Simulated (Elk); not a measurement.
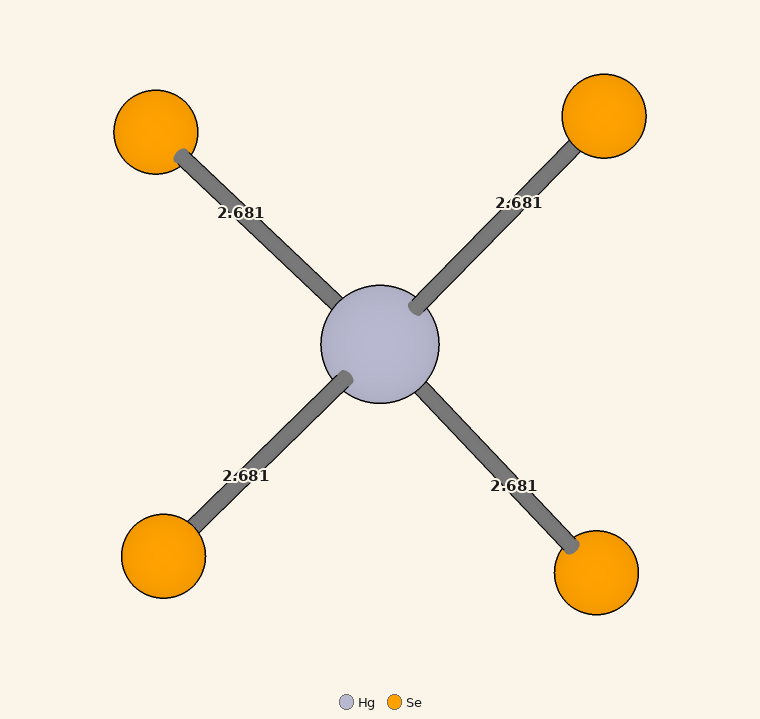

The surroundings of site Hg1 (at 0.000, 0.000, 0.000) in HgSe (F-43m, No. 216), with bond lengths in Å.

Source of the atomic positions: the input geometry of an electronic-structure calculation (not necessarily at equilibrium).

```
CELL_PARAMETERS angstrom
6.19265 0.00000 0.00000
0.00000 6.19265 0.00000
0.00000 0.00000 6.19265
ATOMIC_POSITIONS crystal
Hg 0.00000 0.00000 0.00000
Se 0.25000 0.25000 0.75000
Hg 0.00000 0.50000 0.50000
Se 0.25000 0.75000 0.25000
Hg 0.50000 0.00000 0.50000
Se 0.75000 0.25000 0.25000
Hg 0.50000 0.50000 0.00000
Se 0.75000 0.75000 0.75000
```

Bond valence s = exp((R0 − d)/b), R0 fitted to published crystal structures with b = 0.37 Å; R0 in Å: Hg2+–Se 2.397.

Q: Calculate the bond-valence sum of Hg1 from the bonds drawn.

A: 4 × 0.464 = 1.86 v.u., against a formal valence of 2: underbonded (bonds long for this ion) by 0.14.

Q: And over the whole structure?

A:
| site | x, y, z | formal valence | bond-valence sum | difference |
| --- | --- | --- | --- | --- |
| Hg1 | 0.000, 0.000, 0.000 | +2 | 1.85 | -0.15 |
| Se1 | 0.250, 0.250, 0.750 | −2 | 1.85 | -0.15 |

These sums include all anions within 5 Å. The global instability index (root mean square of the differences over all atoms) is 0.15 v.u.: moderate strain, common in real structures. The cell was not relaxed for this table, and a volume that is off by a few per cent shifts all sums together.

Time and hardware: the calculation behind this (2 atoms in its input) took 94 s of wall time on one thread (processor not recorded).
